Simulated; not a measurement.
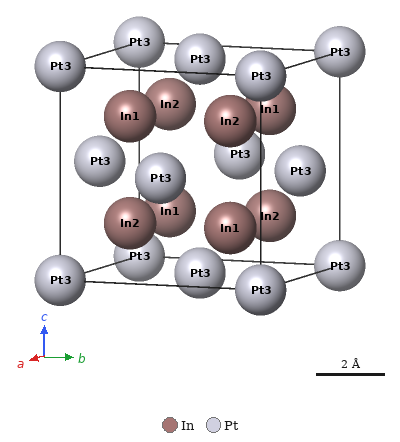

Figure 1. The input geometry (spheres-only view of the cell 4 times as large as that of the calculation, set on its symmetry axes, seen slightly off an axis; atoms are numbered from 1 in the order of the input). An atom can appear more than once, as a periodic image.

Geometry relaxation of In$_{2}$Pt (part 1 of 2)

In$_{2}$Pt (Fm-3m, 3 atoms in the cell), computed with DFT, PBE, plane waves, PAW, no spin polarisation.

The structure derives from an entry of the Crystallography Open Database. Some settings of this run were made unusual or wrong on purpose. Figures and captions count atoms from 1; the log counts them from 0 in places.

The program's output:
```
The last accepted step is kept in [file] (removed where the run ends without a failure and the disk answers)
Engine: dft, x86_64-unknown-linux-gnu
Pseudopotentials: kind: paw
Pseudopotential: In, paw, valence charge 13, recommended cutoff 420 eV (normal), In.paw
Pseudopotential: Pt, paw, valence charge 18, recommended cutoff 420 eV (normal), Pt.paw
Functional definition: PBE
  parameter kappa = 0.804
  parameter beta = 0.06672455060314922
  exchange = pbe_x(kappa = kappa, mu = beta*pi^2/3)
  correlation = pbe_c(beta = beta)
Crystal: 3 atoms, lattice volume = 64.436 Å³
Basis set: ecut = 420 eV, 1243 PW (Γ), exchange–correlation on 64×64×64 points (8 copies of the dense FFT grid, shifted against one another)
Bands: 27, of which v1, the nominal top of the filled ones, is band 22 counted from 1 (21 counted from 0)
Symmetry: 48 space group operations
Space group: Fm-3m (ITA 225), of the structure as read, at distance tolerance 4.0e-5 Å
k-points: 1
Non-local potential: In, projectors of the file, l = 0: 2, l = 1: 2, l = 2: 2, l = 3: 2
Non-local potential: Pt, projectors of the file, l = 0: 3, l = 1: 2, l = 2: 2, l = 3: 1
PAW form: soft (Blöchl's): semilocal exchange-correlation on the pseudo side does not see the compensation charge
PAW one-centre angular grid: In, 590 points (default); XC on 64 Gauss nodes
PAW one-centre angular grid: Pt, 590 points (default); XC on 64 Gauss nodes
Initial density: superposition of atomic densities (neutral atoms: chi_scale 0, normalization atom), corrected by the library's trained network
Initial wavefunctions: pseudopotential atomic-orbital guess
Functional: x = pbe(κ = 0.804, μ = 0.2195149727645171), c = pbe(β = 0.06672455060314922)
SCF iter   1: F=—  HF=-23705.135147 eV  |F-HF|=—  |Δ(HF+E_count)|=         —  Δρ=4.44e-2  dr2=1.46e0  ethr=1.77e-3  ⟨swp⟩=5.0  Hψ=103  notcnv=0
preconditioner: auto → LDOS  [insulator: Δε(μ)=3.394 eV  Ē_g=14.703 eV  σ=0.100 eV  W_gap=0.67  n_scr=14 (ndim 8)  ℏωp=27.8 eV  f_vac=0.035  D(μ)=30.85/eV (n_scr^D=892)  ε∞_Penn≈4.6  β→1.0]
SCF iter   2: F=—  HF=-23704.327131 eV  |F-HF|=—  |Δ(HF+E_count)|=   8.08e-1  Δρ=3.22e-2  dr2=5.24e-1  ethr=1.77e-3  ⟨swp⟩=8.0  Hψ=197  notcnv=0
automatic band count: the SCF goes on with 32 bands, as 27 were too few: the levels above may hold too much charge
SCF iter   3: F=—  HF=-23704.641964 eV  |F-HF|=—  |Δ(HF+E_count)|=   3.15e-1  Δρ=2.23e-2  dr2=4.16e-1  ethr=1.19e-3  ⟨swp⟩=3.0  Hψ=67  notcnv=0  defer=1
SCF iter   4: F=—  HF=-23704.675044 eV  |F-HF|=—  |Δ(HF+E_count)|=   3.31e-2  Δρ=1.82e-2  dr2=2.31e-1  ethr=9.46e-4  ⟨swp⟩=2.0  Hψ=58  notcnv=0  defer=1
SCF iter   5: F=—  HF=-23704.778020 eV  |F-HF|=—  |Δ(HF+E_count)|=   1.03e-1  Δρ=1.35e-2  dr2=1.53e-1  ethr=5.24e-4  ⟨swp⟩=2.0  Hψ=57  notcnv=0  defer=1
SCF iter   6: F=—  HF=-23704.776405 eV  |F-HF|=—  |Δ(HF+E_count)|=   1.62e-3  Δρ=1.14e-2  dr2=1.24e-1  ethr=3.48e-4  ⟨swp⟩=1.0  Hψ=31  notcnv=0  defer=1
SCF iter   7: F=—  HF=-23704.738877 eV  |F-HF|=—  |Δ(HF+E_count)|=   3.75e-2  Δρ=7.35e-3  dr2=4.70e-2  ethr=2.82e-4  ⟨swp⟩=2.0  Hψ=48  notcnv=0  defer=1
SCF iter   8: F=—  HF=-23704.736421 eV  |F-HF|=—  |Δ(HF+E_count)|=   2.46e-3  Δρ=5.71e-3  dr2=1.74e-2  ethr=1.07e-4  ⟨swp⟩=2.0  Hψ=35  notcnv=0  defer=1
SCF iter   9: F=—  HF=-23704.753861 eV  |F-HF|=—  |Δ(HF+E_count)|=   1.74e-2  Δρ=2.83e-3  dr2=1.85e-3  ethr=3.95e-5  ⟨swp⟩=2.0  Hψ=57  notcnv=0  defer=1
SCF iter  10: F=—  HF=-23704.760753 eV  |F-HF|=—  |Δ(HF+E_count)|=   6.89e-3  Δρ=1.08e-3  dr2=1.60e-4  ethr=4.21e-6  ⟨swp⟩=2.0  Hψ=48  notcnv=0  defer=1
SCF iter  11: F=—  HF=-23704.761797 eV  |F-HF|=—  |Δ(HF+E_count)|=   1.04e-3  Δρ=3.58e-4  dr2=2.31e-5  ethr=3.64e-7  ⟨swp⟩=2.0  Hψ=54  notcnv=0  defer=1
SCF iter  12: F=—  HF=-23704.761922 eV  |F-HF|=—  |Δ(HF+E_count)|=   1.25e-4  Δρ=1.90e-4  dr2=8.23e-6  ethr=5.24e-8  ⟨swp⟩=2.0  Hψ=41  notcnv=0  defer=1
SCF iter  13: F=—  HF=-23704.761948 eV  |F-HF|=—  |Δ(HF+E_count)|=   2.54e-5  Δρ=7.93e-5  dr2=1.44e-6  ethr=1.87e-8  ⟨swp⟩=2.0  Hψ=51  notcnv=0  defer=1
SCF iter  14: F=—  HF=-23704.761953 eV  |F-HF|=—  |Δ(HF+E_count)|=   5.02e-6  Δρ=3.99e-5  dr2=4.23e-7  ethr=3.27e-9  ⟨swp⟩=2.0  Hψ=51  notcnv=0  defer=1
SCF iter  15: F=-23704.761954 eV  HF=-23704.761954 eV  |F-HF|=3.26e-7  |Δ(HF+E_count)|=   8.84e-7  Δρ=1.66e-5  dr2=5.03e-8  ethr=2.27e-10  ⟨swp⟩=9.0  Hψ=147  notcnv=0
SCF 1 converged in 15 iterations: F = -23704.761954 eV  dr2 = 5.03e-8
  greatest PAW one-centre occupation: 1.000 electrons in one spin orbital (limit 2), on the Pt atom at site 2 (counted from 0), in its partial waves of l = 0
relax step   1: F+E_penalty+E_count = -23704.76195387 eV  Δ(F+E_penalty+E_count) = +0.000e0 eV  max|allowed force component| = 7.123e-25 eV/Å  Δτ_max = 0.0000 Å  P = +56.395 GPa  Ω = 64.436 Å³  (15 SCF iters, dr2 threshold 1.00e-7 eV, accepted)
Crystal: 3 atoms, lattice volume = 74.327 Å³
Basis set: ecut = 420 eV, 1459 PW (Γ), exchange–correlation on 64×64×64 points (8 copies of the dense FFT grid, shifted against one another)
Bands: 32, of which v1, the nominal top of the filled ones, is band 22 counted from 1 (21 counted from 0)
Initial density: handed on by an earlier stage of this run
Initial wavefunctions: those handed on with the density
iter 1 solved again at ethr=3.66e-4 eV; its pass at ethr=3.10e-3 eV (dr2=1.61e-1 eV) is discarded
SCF iter   1: F=—  HF=-23707.417692 eV  |F-HF|=—  |Δ(HF+E_count)|=         —  Δρ=1.16e-2  dr2=1.62e-1  ethr=3.66e-4  ⟨swp⟩=1.0  Hψ=183  notcnv=0
preconditioner: auto → LDOS  [insulator: Δε(μ)=3.194 eV  Ē_g=14.509 eV  σ=0.100 eV  W_gap=0.67  n_scr=14 (ndim 8)  ℏωp=25.8 eV  f_vac=0.118  D(μ)=30.85/eV (n_scr^D=868)  ε∞_Penn≈4.2  β→1.0]
SCF iter   2: F=—  HF=-23707.407301 eV  |F-HF|=—  |Δ(HF+E_count)|=   1.04e-2  Δρ=1.03e-2  dr2=1.29e-1  ethr=3.66e-4  ⟨swp⟩=2.0  Hψ=40  notcnv=0
SCF iter   3: F=—  HF=-23707.398202 eV  |F-HF|=—  |Δ(HF+E_count)|=   9.10e-3  Δρ=9.55e-3  dr2=1.06e-1  ethr=2.92e-4  ⟨swp⟩=2.0  Hψ=36  notcnv=0
SCF iter   4: F=—  HF=-23707.408685 eV  |F-HF|=—  |Δ(HF+E_count)|=   1.05e-2  Δρ=8.19e-3  dr2=8.43e-2  ethr=2.40e-4  ⟨swp⟩=3.0  Hψ=60  notcnv=0
SCF iter   5: F=—  HF=-23707.393664 eV  |F-HF|=—  |Δ(HF+E_count)|=   1.50e-2  Δρ=5.80e-3  dr2=4.46e-2  ethr=1.92e-4  ⟨swp⟩=2.0  Hψ=50  notcnv=0
SCF iter   6: F=—  HF=-23707.376073 eV  |F-HF|=—  |Δ(HF+E_count)|=   1.76e-2  Δρ=3.54e-3  dr2=1.00e-2  ethr=1.01e-4  ⟨swp⟩=2.0  Hψ=57  notcnv=0  defer=1
SCF iter   7: F=—  HF=-23707.387896 eV  |F-HF|=—  |Δ(HF+E_count)|=   1.18e-2  Δρ=2.32e-3  dr2=2.64e-3  ethr=2.28e-5  ⟨swp⟩=2.0  Hψ=48  notcnv=0  defer=1
SCF iter   8: F=—  HF=-23707.391958 eV  |F-HF|=—  |Δ(HF+E_count)|=   4.06e-3  Δρ=1.28e-3  dr2=3.65e-4  ethr=6.00e-6  ⟨swp⟩=2.0  Hψ=48  notcnv=0  defer=1
SCF iter   9: F=—  HF=-23707.394345 eV  |F-HF|=—  |Δ(HF+E_count)|=   2.39e-3  Δρ=5.69e-4  dr2=6.51e-5  ethr=8.29e-7  ⟨swp⟩=2.0  Hψ=51  notcnv=0  defer=1
SCF iter  10: F=—  HF=-23707.394660 eV  |F-HF|=—  |Δ(HF+E_count)|=   3.15e-4  Δρ=2.34e-4  dr2=1.30e-5  ethr=1.48e-7  ⟨swp⟩=2.0  Hψ=51  notcnv=0  defer=1
SCF iter  11: F=—  HF=-23707.394726 eV  |F-HF|=—  |Δ(HF+E_count)|=   6.56e-5  Δρ=1.11e-4  dr2=2.78e-6  ethr=2.96e-8  ⟨swp⟩=2.0  Hψ=51  notcnv=0  defer=1
SCF iter  12: F=—  HF=-23707.394742 eV  |F-HF|=—  |Δ(HF+E_count)|=   1.69e-5  Δρ=4.03e-5  dr2=4.00e-7  ethr=6.31e-9  ⟨swp⟩=2.0  Hψ=51  notcnv=0  defer=1
SCF iter  13: F=-23707.394746 eV  HF=-23707.394746 eV  |F-HF|=1.62e-7  |Δ(HF+E_count)|=   3.44e-6  Δρ=9.05e-6  dr2=1.58e-8  ethr=6.82e-10  ⟨swp⟩=8.0  Hψ=124  notcnv=0
SCF 2 converged in 13 iterations: F = -23707.394746 eV  dr2 = 1.58e-8
relax step   2: F+E_penalty+E_count = -23707.39474607 eV  Δ(F+E_penalty+E_count) = -2.633e0 eV  max|allowed force component| = 1.353e-24 eV/Å  Δτ_max = 0.0000 Å  P = +31.564 GPa  Ω = 74.327 Å³  energy of the carried Pulay correction = -2.725e-3 eV  (13 SCF iters, dr2 threshold 3.00e-7 eV, accepted)
[... from here on the SCF iterations and repeated set-up lines of each step are left out, up to the last step ...]
SCF 3 converged in 12 iterations: F = -23708.975397 eV  dr2 = 1.90e-7
relax step   3: F+E_penalty+E_count = -23708.97539679 eV  Δ(F+E_penalty+E_count) = -1.581e0 eV  max|allowed force component| = 7.697e-25 eV/Å  Δτ_max = 0.0000 Å  P = +16.548 GPa  Ω = 85.181 Å³  energy of the carried Pulay correction = -5.305e-3 eV  (12 SCF iters, dr2 threshold 3.00e-7 eV, accepted)
SCF 4 converged in 13 iterations: F = -23709.832345 eV  dr2 = 5.02e-8
relax step   4: F+E_penalty+E_count = -23709.83234515 eV  Δ(F+E_penalty+E_count) = -8.569e-1 eV  max|allowed force component| = 1.341e-24 eV/Å  Δτ_max = 0.0000 Å  P = +8.929 GPa  Ω = 97.044 Å³  energy of the carried Pulay correction = -7.736e-3 eV  (13 SCF iters, dr2 threshold 3.00e-7 eV, accepted)
SCF 5 converged in 9 iterations: F = -23710.421645 eV  dr2 = 2.23e-7
relax step   5: F+E_penalty+E_count = -23710.42164453 eV  Δ(F+E_penalty+E_count) = -5.893e-1 eV  max|allowed force component| = 6.922e-25 eV/Å  Δτ_max = 0.0000 Å  P = +4.120 GPa  Ω = 110.305 Å³  energy of the carried Pulay correction = -1.008e-2 eV  (9 SCF iters, dr2 threshold 3.00e-7 eV, accepted)
SCF 6 converged in 7 iterations: F = -23710.266074 eV  dr2 = 1.67e-7
relax step   6: F+E_penalty+E_count = -23710.26607441 eV  Δ(F+E_penalty+E_count) = +1.556e-1 eV  max|allowed force component| = 8.634e-26 eV/Å  Δτ_max = 0.0000 Å  P = -8.438 GPa  Ω = 124.723 Å³  energy of the carried Pulay correction = -1.226e-2 eV  (7 SCF iters, dr2 threshold 3.00e-7 eV, rejected (line search))
SCF 7 converged in 11 iterations: F = -23710.491483 eV  dr2 = 2.86e-11
relax step   7: F+E_penalty+E_count = -23710.49148327 eV  Δ(F+E_penalty+E_count) = -6.984e-2 eV  max|allowed force component| = 7.259e-27 eV/Å  Δτ_max = 0.0000 Å  P = +0.958 GPa  Ω = 114.653 Å³  energy of the carried Pulay correction = -1.077e-2 eV  (11 SCF iters, accepted)
SCF 8 converged in 6 iterations: F = -23710.494764 eV  dr2 = 2.55e-7
relax step   8: F+E_penalty+E_count = -23710.49476449 eV  Δ(F+E_penalty+E_count) = -3.281e-3 eV  max|allowed force component| = 5.845e-25 eV/Å  Δτ_max = 0.0000 Å  P = -0.073 GPa  Ω = 115.899 Å³  energy of the carried Pulay correction = -1.096e-2 eV  (6 SCF iters, dr2 threshold 3.00e-7 eV, accepted)
SCF 9 converged in 5 iterations: F = -23710.494798 eV  dr2 = 6.92e-9
relax step   9: F+E_penalty+E_count = -23710.49479808 eV  Δ(F+E_penalty+E_count) = -3.358e-5 eV  max|allowed force component| = 4.868e-25 eV/Å  Δτ_max = 0.0000 Å  P = +0.003 GPa  Ω = 115.809 Å³  energy of the carried Pulay correction = -1.095e-2 eV  (5 SCF iters, dr2 threshold 1.35e-8 eV, accepted)
SCF 10 converged in 10 iterations: F = -23711.208858 eV  dr2 = 4.58e-12
relax step  10: F+E_penalty+E_count = -23711.20885802 eV  Δ(F+E_penalty+E_count) = -7.141e-1 eV  max|allowed force component| = 2.199e-27 eV/Å  Δτ_max = 0.0000 Å  P = +9.464 GPa  Ω = 115.809 Å³  stress off target by 9.46e0 GPa  SCF on the basis re-selected at this cell (its energy is not comparable with the rows above)  (10 SCF iters)
SCF 11 converged in 7 iterations: F = -23711.687556 eV  dr2 = 2.24e-7
relax step  11: F+E_penalty+E_count = -23711.68755557 eV  Δ(F+E_penalty+E_count) = -4.787e-1 eV  max|allowed force component| = 1.667e-24 eV/Å  Δτ_max = 0.0000 Å  P = +6.925 GPa  Ω = 125.218 Å³  energy of the carried Pulay correction = -1.555e-3 eV  (7 SCF iters, dr2 threshold 3.00e-7 eV, accepted)
SCF 12 converged in 8 iterations: F = -23712.186272 eV  dr2 = 2.81e-7
relax step  12: F+E_penalty+E_count = -23712.18627212 eV  Δ(F+E_penalty+E_count) = -4.987e-1 eV  max|allowed force component| = 3.888e-25 eV/Å  Δτ_max = 0.0000 Å  P = +3.811 GPa  Ω = 140.474 Å³  energy of the carried Pulay correction = -3.753e-3 eV  (8 SCF iters, dr2 threshold 3.00e-7 eV, accepted)
SCF 13 converged in 9 iterations: F = -23712.449124 eV  dr2 = 1.39e-7
relax step  13: F+E_penalty+E_count = -23712.44912409 eV  Δ(F+E_penalty+E_count) = -2.629e-1 eV  max|allowed force component| = 2.140e-25 eV/Å  Δτ_max = 0.0000 Å  P = +1.454 GPa  Ω = 156.921 Å³  energy of the carried Pulay correction = -5.767e-3 eV  (9 SCF iters, dr2 threshold 3.00e-7 eV, accepted)
SCF 14 converged in 8 iterations: F = -23712.495067 eV  dr2 = 2.91e-7
relax step  14: F+E_penalty+E_count = -23712.49506721 eV  Δ(F+E_penalty+E_count) = -4.594e-2 eV  max|allowed force component| = 3.225e-25 eV/Å  Δτ_max = 0.0000 Å  P = -0.442 GPa  Ω = 171.968 Å³  energy of the carried Pulay correction = -7.358e-3 eV  (8 SCF iters, dr2 threshold 3.00e-7 eV, accepted)
SCF 15 converged in 7 iterations: F = -23712.500207 eV  dr2 = 2.22e-7
relax step  15: F+E_penalty+E_count = -23712.50020672 eV  Δ(F+E_penalty+E_count) = -5.140e-3 eV  max|allowed force component| = 1.148e-24 eV/Å  Δτ_max = 0.0000 Å  P = +0.035 GPa  Ω = 168.209 Å³  energy of the carried Pulay correction = -6.980e-3 eV  (7 SCF iters, dr2 threshold 3.00e-7 eV, accepted)
SCF 16 converged in 8 iterations: F = -23712.557625 eV  dr2 = 8.90e-12
relax step  16: F+E_penalty+E_count = -23712.55762505 eV  Δ(F+E_penalty+E_count) = -5.742e-2 eV  max|allowed force component| = 3.524e-27 eV/Å  Δτ_max = 0.0000 Å  P = +0.822 GPa  Ω = 168.209 Å³  stress off target by 8.22e-1 GPa  SCF on the basis re-selected at this cell (its energy is not comparable with the rows above)  (8 SCF iters)
SCF 17 converged in 8 iterations: F = -23712.581465 eV  dr2 = 5.38e-8
relax step  17: F+E_penalty+E_count = -23712.58146504 eV  Δ(F+E_penalty+E_count) = -2.384e-2 eV  max|allowed force component| = 3.447e-25 eV/Å  Δτ_max = 0.0000 Å  P = +0.413 GPa  Ω = 174.633 Å³  energy of the carried Pulay correction = -6.482e-4 eV  (8 SCF iters, dr2 threshold 3.00e-7 eV, accepted)
SCF 18 converged in 8 iterations: F = -23712.590546 eV  dr2 = 5.20e-8
relax step  18: F+E_penalty+E_count = -23712.59054625 eV  Δ(F+E_penalty+E_count) = -9.081e-3 eV  max|allowed force component| = 2.482e-24 eV/Å  Δτ_max = 0.0000 Å  P = +0.046 GPa  Ω = 181.629 Å³  energy of the carried Pulay correction = -1.310e-3 eV  (8 SCF iters, dr2 threshold 3.00e-7 eV, accepted)
SCF 19 converged in 9 iterations: F = -23712.590603 eV  dr2 = 4.43e-13
relax step  19: F+E_penalty+E_count = -23712.59060332 eV  Δ(F+E_penalty+E_count) = -5.707e-5 eV  max|allowed force component| = 1.149e-26 eV/Å  Δτ_max = 0.0000 Å  P = +0.003 GPa  Ω = 182.555 Å³  energy of the carried Pulay correction = -1.395e-3 eV  (9 SCF iters, accepted)
iter 1 solved again at ethr=1.26e-8 eV; its pass at ethr=3.10e-3 eV (dr2=5.52e-6 eV) is discarded
SCF iter   1: F=—  HF=-23712.591411 eV  |F-HF|=—  |Δ(HF+E_count)|=         —  Δρ=9.76e-5  dr2=2.76e-6  ethr=1.26e-8  ⟨swp⟩=4.0  Hψ=215  notcnv=0
preconditioner: auto → Resta (q_TF=auto, 2.152 Å⁻¹)  ε∞=2.9  [insulator: Δε(μ)=1.099 eV  Ē_g=11.969 eV  σ=0.100 eV  W_gap=1.00  n_scr=26 (ndim 8)  ℏωp=16.5 eV  f_vac=0.244  D(μ)=0.00/eV (n_scr^D=0)  ε∞_Penn≈2.9]
SCF iter   2: F=—  HF=-23712.591607 eV  |F-HF|=—  |Δ(HF+E_count)|=   1.96e-4  Δρ=4.56e-5  dr2=6.28e-7  ethr=6.28e-9  ⟨swp⟩=2.0  Hψ=50  notcnv=0
SCF iter   3: F=—  HF=-23712.591712 eV  |F-HF|=—  |Δ(HF+E_count)|=   1.05e-4  Δρ=2.25e-5  dr2=1.51e-6  ethr=1.43e-9  ⟨swp⟩=2.0  Hψ=54  notcnv=0
SCF iter   4: F=—  HF=-23712.591715 eV  |F-HF|=—  |Δ(HF+E_count)|=   2.45e-6  Δρ=9.11e-6  dr2=1.77e-7  ethr=1.43e-9  ⟨swp⟩=2.0  Hψ=38  notcnv=0
SCF iter   5: F=—  HF=-23712.591717 eV  |F-HF|=—  |Δ(HF+E_count)|=   2.82e-6  Δρ=1.77e-6  dr2=6.26e-9  ethr=4.02e-10  ⟨swp⟩=2.0  Hψ=33  notcnv=0
SCF iter   6: F=—  HF=-23712.591717 eV  |F-HF|=—  |Δ(HF+E_count)|=   7.64e-8  Δρ=1.60e-7  dr2=8.71e-11  ethr=1.42e-11  ⟨swp⟩=3.0  Hψ=51  notcnv=0
SCF iter   7: F=—  HF=-23712.591717 eV  |F-HF|=—  |Δ(HF+E_count)|=  2.69e-10  Δρ=8.88e-8  dr2=3.17e-11  ethr=1.00e-12  ⟨swp⟩=5.0  Hψ=110  notcnv=0
SCF iter   8: F=-23712.591717 eV  HF=-23712.591717 eV  |F-HF|=0.00e0  |Δ(HF+E_count)|=  3.64e-11  Δρ=1.44e-8  dr2=4.97e-13  ethr=1.00e-12  ⟨swp⟩=5.0  Hψ=108  notcnv=0
SCF 20 converged in 8 iterations: F = -23712.591717 eV  dr2 = 4.97e-13
relax step  20: F+E_penalty+E_count = -23712.59171749 eV  Δ(F+E_penalty+E_count) = -1.114e-3 eV  max|allowed force component| = 6.176e-27 eV/Å  Δτ_max = 0.0000 Å  P = -0.003 GPa  Ω = 182.555 Å³  stress off target by 2.98e-3 GPa  SCF on the basis re-selected at this cell (its energy is not comparable with the rows above)  (8 SCF iters)
```

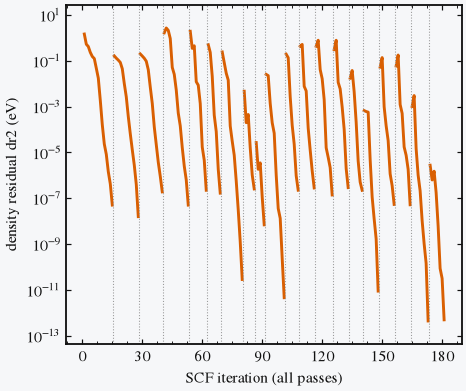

Figure 2. Convergence of the self-consistent field: density residual dr2 against the SCF iteration. The dotted lines part the SCF passes of the relaxation: geometry steps, rejected trials and re-solves on a re-selected basis. The 20 passes take 5 to 15 iterations each, 181 in all.

The run behind this (3 atoms in its input) took 10 s on 4 threads of Intel Xeon Platinum 8259CL (Skylake/Cascade Lake), with a peak memory of 0.46 GiB. The command was `dft run input.yaml --threads 4 --pin off --max-ram 10240MiB --backend cpu --events-out ev --progress --plain --runs-dir out`. The host was shared, so the time is rough. The program was a development build.
